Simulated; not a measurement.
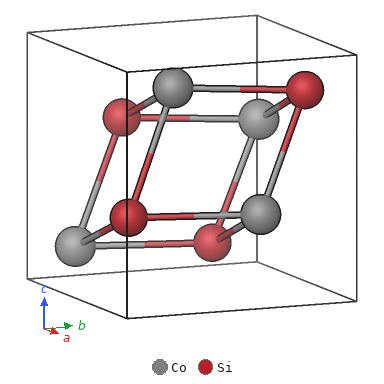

System: CoSi, space group P2_13 (No. 198). The picture shows the cell.

Starting cell:
```
CELL_PARAMETERS angstrom
4.38583 0.00000 0.00000
0.00000 4.38583 0.00000
0.00000 0.00000 4.38583
ATOMIC_POSITIONS crystal
Co 0.14564 0.14564 0.14564
Co 0.35436 0.85436 0.64564
Co 0.64564 0.35436 0.85436
Co 0.85436 0.64564 0.35436
Si 0.84333 0.84333 0.84333
Si 0.65667 0.15667 0.34333
Si 0.34333 0.65667 0.15667
Si 0.15667 0.34333 0.65667
```

Computed with an electronic-structure code: homogeneous strain of a crystal along one Voigt pattern with engineering shear, fractional coordinates fixed, by plane-wave density functional theory with PAW datasets, free energies less that of the undisturbed cell, pressure positive in compression; scalar-relativistic. Level: PBEsol, no spin polarisation.

| setting | value |
| --- | --- |
| wave cutoff | 420 eV |
| k mesh | 10×10×10 |
| occupations | Gaussian |
| smearing width | 0.15 eV |
| k shift | (0, 0, 0) (mesh steps) |
| start | relaxed |
| strain pattern | (1, -1, 0, 0, 0, 0) (xx yy zz yz xz xy with engineering shear) |

Predict the energy change, tensile stress summed over the strain pattern and pressure against strain. The strain takes the values −0.1500, −0.1125, −0.0750, −0.0375, 0.0000, 0.0375, 0.0750, 0.1125, 0.1312, 0.1500.

The energy rises on both sides of the starting structure, which is therefore the lowest of these points. The energy change is 470 meV/atom at strain −0.1500 and 385 meV/atom at 0.1500; the lowest computed point is at strain 0.0000 (0 meV/atom). The tensile stress summed over the strain pattern rises from −100 GPa at strain −0.1500 to 70 GPa at 0.1500, and changes sign near 0.000. The pressure goes from 26.5 GPa at strain −0.1500 to 21.8 GPa at 0.1500, not monotonically, with a low of 0.0 GPa at 0.0000.

```csv
strain,energy change (meV/atom),tensile stress summed over the strain pattern (GPa),pressure (GPa)
-0.1500,470,-100,26.5
-0.1125,244,-69,14.4
-0.0750,101,-42,6.2
-0.0375,24,-20,1.5
0.0000,0,0,0.0
0.0375,23,19,1.4
0.0750,93,37,5.6
0.1125,213,55,12.4
0.1312,293,64,16.8
0.1500,385,70,21.8
```

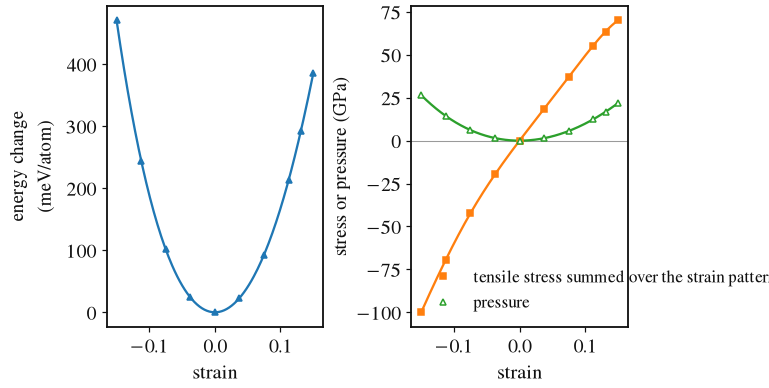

Caveats: no spin polarisation, a magnetic state may lie lower.

Timing: 10 of the runs behind this (PBEsol single point; inputs of 8 atoms) needed 13 to 22 s of wall time each (median 14 s), on 2 threads of AMD EPYC 9R45 (Zen 5) or Arm Neoverse V2. Launch command: `dft run input.yaml --threads 2 --pin off --max-ram 5120MiB --backend cpu --events-out ev --progress --plain --runs-dir out`. The hosts were shared, so the times are rough. The program was a development build.
